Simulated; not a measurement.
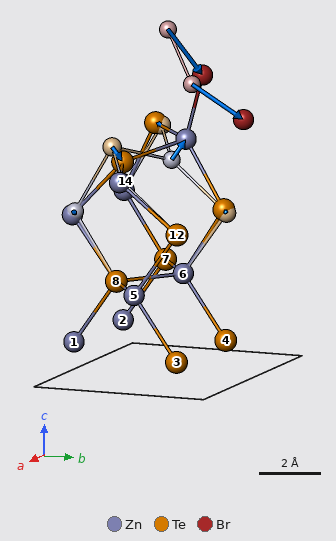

A constrained relaxation of a slab of composition Zn$_{4}$Te$_{4}$Br (cut from the F-43m phase). The starting structure is drawn faded, the final one solid; blue arrows show the displacements, at their true length.

The picture is a ball-and-stick view of the cell of the calculation, outlined in the plane, without the vacuum (origin shifted), seen slightly off an axis.

Case: 1 Br2 a cell, tilted, over a hollow Zn-Zn-Te site. The slab is the (1 1 0) face of ZnTe with Br2 on it. 8 atoms are held fixed.

Computed with DFT PBE+D3(BJ), scalar-relativistic, plane waves, PAW. Settings: plane-wave cutoff 420 eV; k-point mesh 2 × 3 × 1; occupations gaussian; smearing width 0.05 eV; no spin polarisation; dipole correction; atoms relaxed in a fixed cell; force threshold 0.04 eV/Å; at most 100 steps.

Describe the change and its energy.

Over 18 accepted moves (19 points after the start) the energy falls by 1.321 eV per cell of the calculation. The largest force component left free by the constraints goes from 0.43 to 0.036 eV/Å. The line search rejected the trial step at point 14 of the run, counted from 0. The largest moves, 2.09 Å, are those of Br atoms. By element the largest moves are Br 2.09 Å, Zn 0.84 Å, Te 0.61 Å. The cell stays as it was. Among the contacts that change: Br–Zn 4.685 → 2.358 Å, Br–Te 3.970 → 2.549 Å, Br–Br 2.384 → 3.038 Å, Te–Zn 2.590 → 2.758 Å. New near contacts form: Br–Te (3.97 → 2.55 Å), Br–Zn (4.68 → 2.36 Å). Among the angles between lasting bonds that change: Te–Zn–Te 123.2° → 92.7°, Zn–Te–Zn 90.4° → 115.0°, Te–Zn–Te 123.2° → 102.4°. Cost: 11 min on 4 threads of Arm Neoverse V1, with other jobs on the host, peak memory 3 GiB.

Limits of the set-up: the periodic images lie only 6.1 Å apart, so the values are limited by the cell's size.
